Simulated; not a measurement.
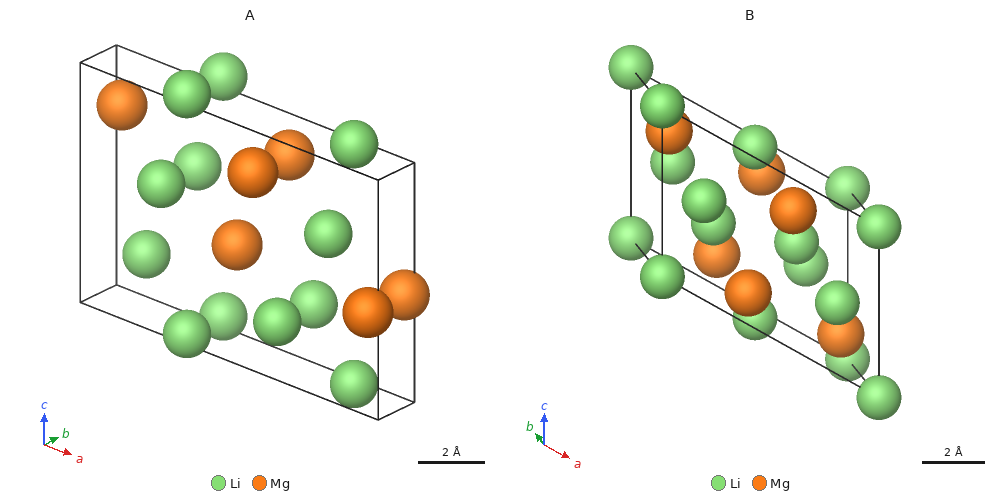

Two structures of Li3Mg2, each relaxed to rest (conventional cells in solid outline, small ones repeated, not to one scale). Method: DFT PBE, scalar-relativistic, plane waves, PAW, without spin polarisation.

### What are the two structures?

A: 10 atoms a cell on a base-centred monoclinic lattice, Cm. B: 10 atoms a cell on a base-centred monoclinic lattice, C2/m.

### Which of the two does the method prefer?

B is lower, by 46 meV/atom at this level of theory (energies at zero smearing). Volumes: A 21.3, B 20.3 Å³/atom.

Of two timed runs behind this (PBE cell relaxation), the shorter took 36 s of wall time and the longer 2.9 min, on 2 threads of Arm Neoverse V1 or Arm Neoverse V2. Shared hosts; development build.
